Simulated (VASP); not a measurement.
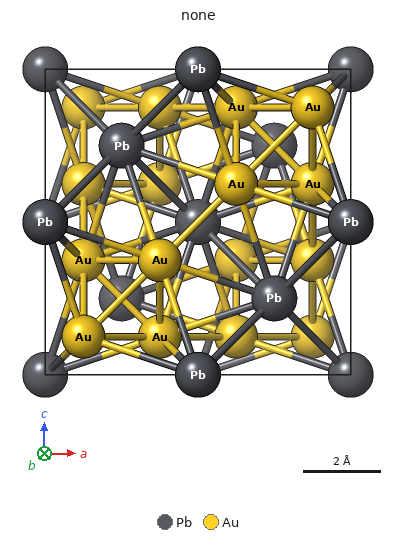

Crystalline PbAu₂ (set up in Fd-3m), relaxed (cell and atoms) with several dispersion corrections. The picture shows the result with none. A ball-and-stick model of the conventional cell (4 times the calculation's cell), seen along the b axis. Lengths and directions refer to the drawn axes.

Computed with VASP 6.6.1: SCAN, VASP PAW PBE potentials, recommended. (plane-wave cutoff 600 eV; k-point mesh 5 × 5 × 5; occupations fermi-dirac; smearing width 0.05 eV; no spin polarisation)

```csv
dispersion correction,volume (Å³/atom),a (Å)
none,21.149,7.977
D3(BJ),?,?
rVV10,20.941,7.951
D3,20.915,7.947
D4,20.936,7.950
```

Fill in the missing row.

Answer. With D3(BJ) the volume is the smallest of the series, below D3 (20.915). The calculation gives 20.901 Å³/atom (a = 7.946 Å). In order of volume: D3(BJ) < D3 < D4 ≈ rVV10 < none; the spread is 1.2 %.

Timing: 5 timed runs behind this (inputs of 6 atoms) needed 12 to 23 min of wall time each (median 13 min), on one MPI rank of Intel Xeon 6975P-C (Granite Rapids). The hosts were shared with other jobs, which can slow a run.
